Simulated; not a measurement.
**A series of single points on ZrO2**

System: ZrO2 (Pmmn, 6 atoms in the cell).
Method: DFT r2SCAN, scalar-relativistic, plane waves, PAW, no spin polarisation.

The 5 runs differ only in the geometry, by a shift of atoms along one path in a fixed cell. The shift s is measured from run 3: O4 moves along the Cartesian direction (0.00, 0.00, 1.00), and Zr1, Zr2, O3, O5 and O6 with it in fixed proportion. The structure derives from an entry of the Crystallography Open Database.

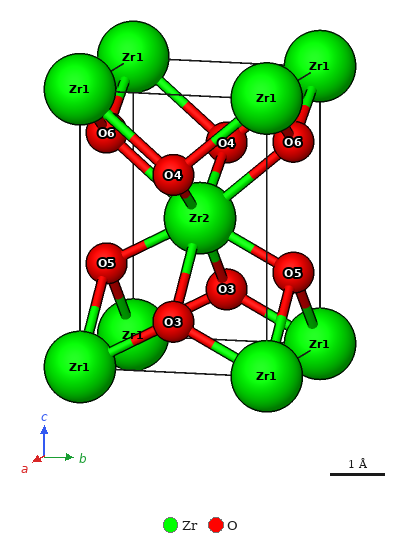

Figure 1. The structure of run 3 (ball-and-stick view of the cell of the calculation, seen slightly off an axis; atoms are numbered from 1 in the order of the input). An atom can appear more than once, as a periodic image.

### Input of run 3
```yaml
crystal:
  lattice:
    - [3.60145267, 0.0, 0.0]
    - [0.0, 3.60145267, 0.0]
    - [0.0, 0.0, 5.2281148161]
  atoms:
    - { symbol: Zr, position: [0.0, 0.0, 0.00286247] }
    - { symbol: Zr, position: [0.5, 0.5, 0.49713753] }
    - { symbol: O, position: [0.0, 0.5, 0.1824295363] }
    - { symbol: O, position: [0.0, 0.5, 0.7111205665] }
    - { symbol: O, position: [0.5, 0.0, 0.3175704637] }
    - { symbol: O, position: [0.5, 0.0, 0.7888794335] }
basis:
  ecutwfc: 500
kpoints:
  mp_grid: { grid: [6, 6, 6] }
hamiltonian:
  xc: r2scan
scf:
  occupations: { method: gaussian, width: 0.05 }
output:
  forces: true
  stress: true
  eigenvalues: true
```

Command:
```bash
dft run input.yaml --threads 2 --pin off --max-ram 5120MiB --backend cpu --events-out ev --progress --plain --runs-dir out
```

Run 4 differs from it as follows:
```diff
-    - { symbol: Zr, position: [0.0, 0.0, 0.00286247] }
-    - { symbol: Zr, position: [0.5, 0.5, 0.49713753] }
-    - { symbol: O, position: [0.0, 0.5, 0.1824295363] }
-    - { symbol: O, position: [0.0, 0.5, 0.7111205665] }
-    - { symbol: O, position: [0.5, 0.0, 0.3175704637] }
-    - { symbol: O, position: [0.5, 0.0, 0.7888794335] }
+    - { symbol: Zr, position: [0.0, 0.0, 0.004293705] }
+    - { symbol: Zr, position: [0.5, 0.5, 0.495706295] }
+    - { symbol: O, position: [0.0, 0.5, 0.1752567788] }
+    - { symbol: O, position: [0.0, 0.5, 0.718293324] }
+    - { symbol: O, position: [0.5, 0.0, 0.3247432212] }
+    - { symbol: O, position: [0.5, 0.0, 0.781706676] }
```

### Results, with one run withheld

```csv
run,shift s of O4 (Å),"free energy per atom, from the lowest run given (meV)",pressure (GPa),gap on the mesh (eV),force along the path (eV/Å)
1,−0.2250,166.87,4.52,3.97,14.409
2,−0.0375,0.00,0.26,4.45,−3.519
3,0.0000,33.06,1.11,4.28,−7.070
4,0.0375,?,?,?,?
5,0.1125,268.94,7.11,3.79,−18.284
```

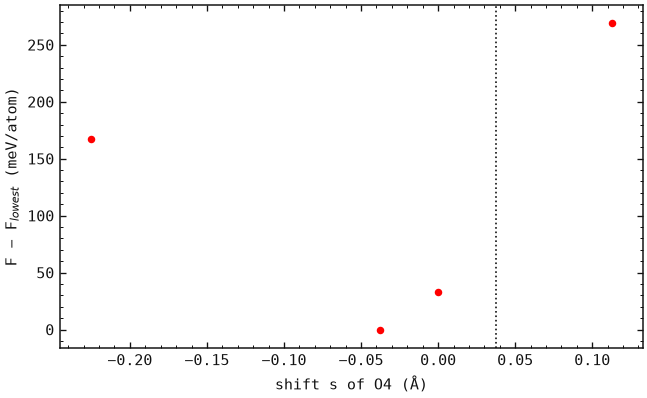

Figure 2. Free energy per atom of the runs given; the dotted line marks run 4.

What should run 4 give?

A quadratic polynomial in the coordinate, fitted to the 4 runs given, misses them by at most 0.35 meV per atom. With x = s + 0.0375, it reads F = −0.31201 + 600.68 x + 7959.7 x² (meV per atom). At run 4 it gives 89.51 meV per atom, and the run itself gives 88.51. The slope of the fit gives a force −dF/ds of −10.768 eV/Å along the path (summed over the atoms that move), and the printed forces give −10.687 eV/Å. The fit has its minimum at s = −0.0752 Å. The fit misses that run by 1.00 meV per atom. The gap on the mesh lies between 3.79 eV (run 5) and 4.45 eV (run 2); run 4 has 4.12 eV. These are gaps of this functional on this mesh, which can miss the band edges; they aren't the measured gap.

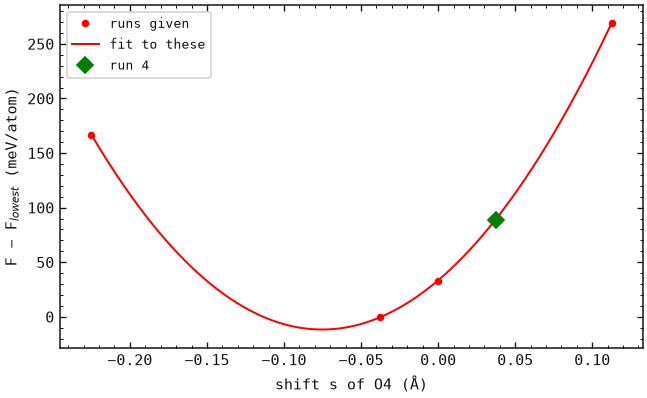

Figure 3. The fit and the withheld run.

### Output, shortened to warnings, some set-up lines, iterations and results (run 4)
```
Basis set: ecut = 500 eV, 1739 PW (Γ), exchange–correlation on 108×108×160 points (64 copies of the dense FFT grid, shifted against one another)
Symmetry: 8 space group operations
k-points: 64 of 216
Initial density: superposition of atomic densities (neutral atoms: chi_scale 0, normalization atom), corrected by the library's trained network
[...]
SCF iter   1: F=—  HF=-10675.578158 eV  |F-HF|=—  |Δ(HF+E_count)|=         —  Δρ=1.59e-2  dr2=2.04e-1  dr2_τ=3.93e-1  ethr=1.77e-3  ⟨swp⟩=5.7  Hψ=8043  notcnv=0
SCF iter   2: F=—  HF=-10675.699164 eV  |F-HF|=—  |Δ(HF+E_count)|=   1.21e-1  Δρ=6.82e-3  dr2=1.32e-2  dr2_τ=7.55e-3  ethr=4.25e-4  ⟨swp⟩=2.0  Hψ=3685  notcnv=0  defer=126
SCF iter   3: F=—  HF=-10675.698835 eV  |F-HF|=—  |Δ(HF+E_count)|=   3.28e-4  Δρ=2.92e-3  dr2=2.79e-3  dr2_τ=3.79e-4  ethr=2.74e-5  ⟨swp⟩=2.6  Hψ=3365  notcnv=0  defer=62
SCF iter   4: F=—  HF=-10675.698857 eV  |F-HF|=—  |Δ(HF+E_count)|=   2.14e-5  Δρ=4.98e-4  dr2=9.47e-5  dr2_τ=2.11e-5  ethr=5.82e-6  ⟨swp⟩=2.0  Hψ=3124  notcnv=0  defer=62
SCF iter   5: F=—  HF=-10675.698878 eV  |F-HF|=—  |Δ(HF+E_count)|=   2.07e-5  Δρ=2.30e-4  dr2=2.76e-5  dr2_τ=5.15e-6  ethr=1.97e-7  ⟨swp⟩=2.0  Hψ=2810  notcnv=0  defer=62
SCF iter   6: F=—  HF=-10675.698877 eV  |F-HF|=—  |Δ(HF+E_count)|=   8.61e-7  Δρ=4.74e-5  dr2=1.20e-6  dr2_τ=1.30e-7  ethr=5.75e-8  ⟨swp⟩=2.0  Hψ=2675  notcnv=0  defer=62
SCF iter   7: F=—  HF=-10675.698877 eV  |F-HF|=—  |Δ(HF+E_count)|=   3.76e-7  Δρ=2.50e-5  dr2=4.36e-7  dr2_τ=2.67e-8  ethr=2.50e-9  ⟨swp⟩=2.0  Hψ=3319  notcnv=0  defer=62
SCF iter   8: F=-10675.698877 eV  HF=-10675.698877 eV  |F-HF|=3.94e-9  |Δ(HF+E_count)|=   8.02e-8  Δρ=3.70e-6  dr2=8.48e-9  dr2_τ=5.88e-10  ethr=2.08e-10  ⟨swp⟩=7.8  Hψ=8237  …
SCF 1 converged in 8 iterations: F = -10675.698877 eV  dr2 = 8.48e-9
SCF converged after 8 iterations
Free energy (F): -10675.698877 eV
Harris-Foulkes:  -10675.698877 eV  (|F-HF|=3.94e-9)
Internal energy: -10675.698877 eV  (E = F + TS)
E sigma→0 (E₀):  -10675.698877 eV
Fermi energy:    13.270576 eV
--- Per-component energies (eV) ---
  E_band       = -185.173227
  E_kinetic    = 1379.391890
  E_local      = -2366.477273  (includes V_loc(G=0)·N_el)
  E_nonlocal   = 339.527263
  E_hartree    = 784.527315
  E_xc         = -611.106564
  E_vxc        = -852.703582  (∫ρ·V_xc dr)
  E_paw        = -6579.312971  (= ΣΔE_a)
  E_vpaw       = -305.815192  (= ΣTr[D̂ρ^β])
  E_aug_tail   = 0.004078  (compensation charges beyond the density's cutoff)
  E_vtau       = 51.841423  (kinetic-family band-sum trace: ∫τ·v_τ [+ j·A + Jᵃ·Aᵃ] dr)
  E_ewald      = -3621.795368
  E_core_change = -0.457247  (= ΣΔE_core)
  E_smearing   = -0.000000  (= −TS)
  E_closure    = 0.000000  (closes the sum)
  Σ components = -10675.698877   (vs F -10675.698877, Δ=0.00e0)
--- Forces (eV/Å), atoms counted from 1 ---
  atom   1  Zr     0.00000000     0.00000000    -2.62558077
  atom   2  Zr     0.00000000     0.00000000     2.62558077
  atom   3  O      0.00000000     0.00000000     2.55131565
  atom   4  O      0.00000000     0.00000000    -2.26809740
  atom   5  O      0.00000000     0.00000000    -2.55131565
  atom   6  O      0.00000000     0.00000000     2.26809740
  max |Σ_I F_I| component: 0.00e0 eV/Å
--- Stress (GPa, compression-positive) ---
       -7.327460       0.000000       0.000000
        0.000000      12.210595       0.000000
        0.000000       0.000000       2.679760
  P = ⅓ Tr σ = 2.5210 GPa (25.210 kbar)
```

Timing: 5 timed runs behind this (r2SCAN single point; inputs of 6 atoms) took 10 to 11 s of wall time each (median 11 s), on 2 threads of Arm Neoverse V1. The hosts were shared with other jobs. The program was a development build.
